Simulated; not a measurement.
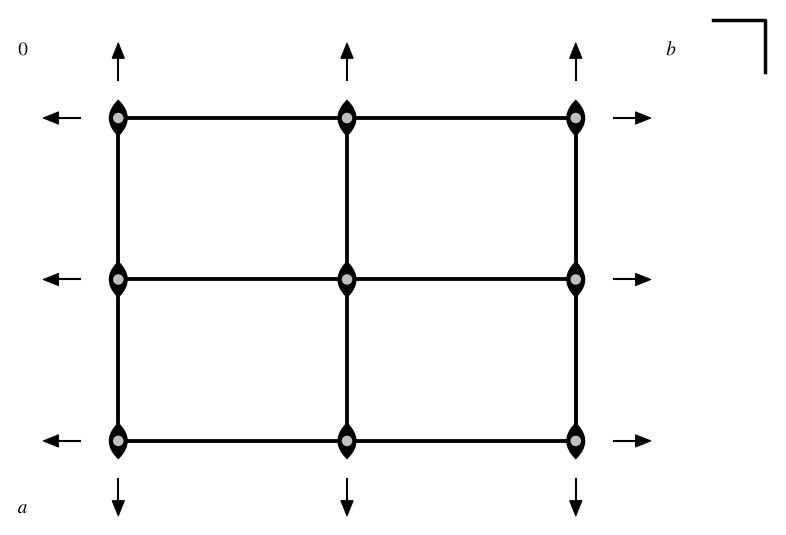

Symmetry elements of a space group, projected down c, computed from the operations of a computed or model structure of composition Al6CoIr5.

Graphical symbols as in the International Tables (origin upper left, heights as fractions; handed screw axes are marked by their printed symbols).

Which space group is it?

Answer. No. 47, Pmmm; primitive orthorhombic, point group mmm, 8 general positions a cell.

List the elements shown.

Answer. 2 axes along c at (0, 0), (0, 1/2), (1/2, 0), (1/2, 1/2); inversion centres at (0, 0), (0, 1/2), (1/2, 0), (1/2, 1/2); mirror planes normal to a, at x = 0, 1/2; mirror planes normal to b, at y = 0, 1/2; a mirror plane normal to c at height 0; 2 axes along a at height 0; 2 axes along b at height 0. Heights repeat every half period; positions are (a, b) fractions, modulo 1.

Time and hardware: the PBE cell relaxation behind this (12 atoms in its input) took 3.4 min (wall time) on 2 threads of Intel Xeon Platinum 8488C (Sapphire Rapids), with a peak memory of 1.1 GiB. The host was shared, and the program was a development build.
